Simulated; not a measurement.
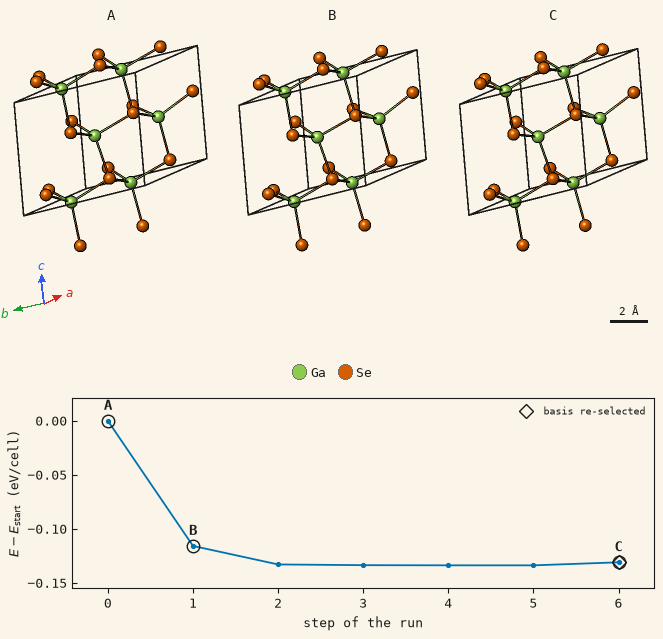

Frames of a relaxation of a crystal of Ga$_{2}$Se$_{3}$ (built on the database structure type), marked on the history of the run. The picture is a ball-and-stick view of the cell of the calculation, seen from a free direction.

Method: DFT, PBEsol, plane waves, PAW.

Input
```yaml
crystal:
  lattice:
    - [3.4028802405, -5.9930590445, 0.0033481819]
    - [3.4028802405, 5.9930590445, 0.0033481819]
    - [-2.1624742691, 0.0, 6.4114064901]
  atoms:
    - { symbol: Ga, position: [0.7191227857, 0.217598121, 0.4949292068] }
    - { symbol: Ga, position: [0.217598121, 0.7191227857, 0.9949292068] }
    - { symbol: Ga, position: [0.4154959193, 0.5862514967, 0.4989485366] }
    - { symbol: Ga, position: [0.5862514967, 0.4154959193, 0.9989485366] }
    - { symbol: Se, position: [0.2597055678, 0.4151294814, 0.1133200725] }
    - { symbol: Se, position: [0.4151294814, 0.2597055678, 0.6133200725] }
    - { symbol: Se, position: [0.7807834064, 0.953324361, 0.6374628597] }
    - { symbol: Se, position: [0.953324361, 0.7807834064, 0.1374628597] }
    - { symbol: Se, position: [0.0984507211, 0.6136823196, 0.6077573143] }
    - { symbol: Se, position: [0.6136823196, 0.0984507211, 0.1077573143] }
kpoints:
  mp_grid: { grid: [4, 4, 4] }
hamiltonian:
  xc: pbesol
scf:
  occupations: { method: fermi_dirac, width: 0.02 }
relax:
  f_tol: 0.005
  cell: {}
output:
  write_density: true
  write_potential: true
  elf: true
  volumetric_format: npy
```

Command:
```bash
dft run input.yaml --threads 2 --pin off --max-ram 29491MiB --backend cpu --events-out ev --progress --plain --runs-dir out
```

What happens along the run?

Answer. The largest moves relative to the cell, 0.067 Å, are those of Se9 and Se10. Se10 goes roughly along [3 −1 −1]. Largest moves by element: Se 0.067 Å, Ga 0.011 Å. The drawn cell changes as follows: a = b 6.892 → 6.708 Å (−2.7 %), c 6.766 → 6.638 Å (−1.9 %), α 99.1° → 99.2°, β 99.1° → 99.2°, γ 120.8° → 120.6°; the volume changes by −6.9 %. Among the contacts that change: Ga1–Se9 2.504 → 2.463 Å, Ga1–Se10 2.485 → 2.450 Å, Ga3–Se5 2.491 → 2.458 Å, Ga3–Se7 2.367 → 2.343 Å. Among the angles between lasting bonds that change: Ga2–Se10–Ga4 110.7° → 108.6°. The space group stays Cc (No. 9). Over 5 accepted moves (6 points after the start) the energy falls by 0.131 eV per cell of the calculation. Largest force component: 0.13 eV/Å at the start, 0.0028 eV/Å at the end. Pressure: −2.56 GPa at the start and 0.00 GPa at the end. The SCF was repeated once at an unchanged geometry on a basis and grid sized afresh for the cell, which shifted the energy by 2.8 meV per cell of the calculation at most. Cost: 2.7 min on 2 threads of AMD EPYC 7R13 Processor (Zen 3), with other jobs on the host, peak memory 0.85 GiB. Energy changes below include the shifts from bases selected anew. From step 0 to 1: Se atoms move most (0.09 Å), volume −8.6 %, energy −0.116 eV per cell of the calculation. From step 1 to 6: Se atoms move most (0.04 Å), volume +1.8 %, energy −15.1 meV per cell of the calculation.

```json
{"step": "0", "E − E(0), meV/atom": "0.00", "largest force component, eV/Å": "0.1290", "pressure, GPa": "-2.56", "volume, Å³/atom": "26.159", "note": ""}
{"step": "1", "E − E(0), meV/atom": "-11.57", "largest force component, eV/Å": "0.1074", "pressure, GPa": "0.38", "volume, Å³/atom": "23.903", "note": ""}
{"step": "2", "E − E(0), meV/atom": "-13.28", "largest force component, eV/Å": "0.0164", "pressure, GPa": "-0.16", "volume, Å³/atom": "24.423", "note": ""}
{"step": "3", "E − E(0), meV/atom": "-13.35", "largest force component, eV/Å": "0.0117", "pressure, GPa": "-0.02", "volume, Å³/atom": "24.357", "note": ""}
{"step": "4", "E − E(0), meV/atom": "-13.36", "largest force component, eV/Å": "0.0062", "pressure, GPa": "0.00", "volume, Å³/atom": "24.341", "note": ""}
{"step": "5", "E − E(0), meV/atom": "-13.36", "largest force component, eV/Å": "0.0028", "pressure, GPa": "0.00", "volume, Å³/atom": "24.342", "note": ""}
{"step": "6", "E − E(0), meV/atom": "-13.08", "largest force component, eV/Å": "0.0028", "pressure, GPa": "0.00", "volume, Å³/atom": "24.342", "note": "same geometry, new basis"}
```
